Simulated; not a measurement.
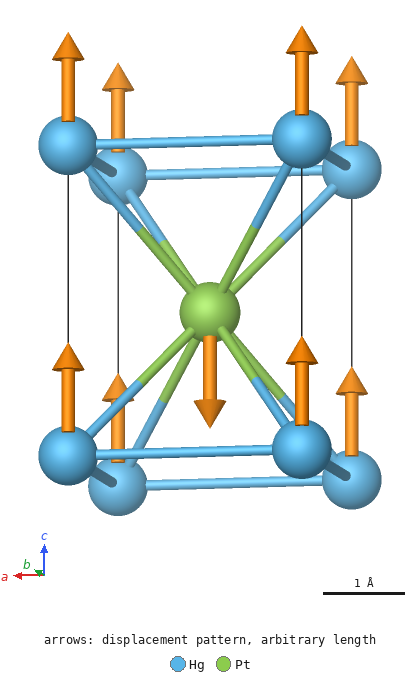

One vibrational mode of solid HgPt at the zone centre. Displacements are drawn as orange arrows; their common scale and sign are arbitrary. Style: ball-and-stick. Shown: the cell of the calculation, from a free direction.

All numbers below come from DFT PBEsol, scalar-relativistic, plane waves, PAW.

Input file:
```yaml
crystal:
  lattice:
    - [2.970404584, 0.0, 0.0]
    - [0.0, 2.970404584, 0.0]
    - [0.0, 0.0, 3.8911719967]
  atoms:
    - { symbol: Hg, position: [0.0, 0.0, 0.0] }
    - { symbol: Pt, position: [0.5, 0.5, 0.5] }
basis:
  ecutwfc: 420
kpoints:
  mp_grid: { grid: [14, 14, 12] }
hamiltonian:
  xc: pbesol
scf:
  occupations: { method: fermi_dirac, width: 0.15 }
output:
  eigenvalues: true
phonons:
  method: dfpt
  eigenvectors: true
```

Run as
```bash
dft run input.yaml --threads 1 --pin off --max-ram 3072MiB --backend cpu --events-out ev --progress --plain --runs-dir out
```

The frequencies depend somewhat on the k-mesh and the smearing.

### Give the symmetry, activity and frequency of this mode.

This is the A₂u mode at 4.53 THz, the highest optical level, infrared-active by symmetry. The Pt sublattice moves against the Hg sublattice, along c; the kinetic energy is shared as Pt 51 %, Hg 49 %. In this calculation the crystal has no gap, so free carriers would screen its infrared response.

Run time: a run of the PBEsol phonon calculation behind this took 1.8 min on one thread of Arm Neoverse V2, with a peak memory of 1.1 GiB. The host was shared with other jobs. The program was a development build.
